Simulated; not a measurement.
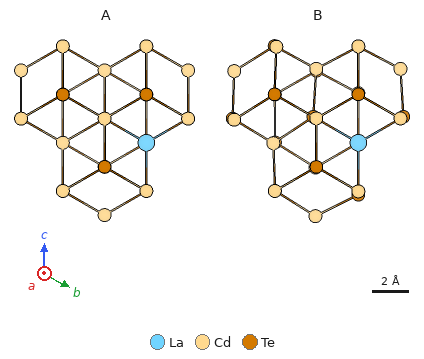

Two geometries of a defect cell of composition LaCd15Te16, drawn at one scale. One is the start of a relaxation, the other its converged end. A ball-and-stick model of the atoms within 5.8 Å of the atom that moves most (axes of the cell of the calculation (origin shifted)), seen along the a axis.

Level of theory: DFT PBE, scalar-relativistic, plane waves, PAW. Settings: plane-wave cutoff 420 eV; k-point mesh 2 × 2 × 2; occupations gaussian; smearing width 0.02 eV; mesh shifted by (0.5, 0.5, 0.5); collinear spin; atoms relaxed in a fixed cell; force threshold 0.03 eV/Å; at most 40 steps.

### Which of the two is the end point?

Structure B is the relaxed one. The energy falls by 0.789 eV per cell of the calculation in 3 geometry steps. The largest force component goes from 0.97 to 0.0079 eV/Å. The largest moves, 0.22 Å, are those of Te atoms. Largest moves by element: Te 0.22 Å, Cd 0.09 Å. La stays in place. The lattice vectors keep their values. Near-neighbour distances that change, for instance: La–Te 2.867 → 3.091 Å, Cd–Te 2.867 → 2.840 Å, Cd–Te 2.867 → 2.885 Å. Bond angles that change, for instance: Te–Cd–Te 109.5° → 104.5°, La–Te–Cd 109.5° → 105.7°, Cd–Te–Cd 109.5° → 112.9°. The program noted that the starting moments weren't kept. The run took 4.6 min on 8 threads of Arm Neoverse V1 (shared host), peak memory 6.9 GiB.
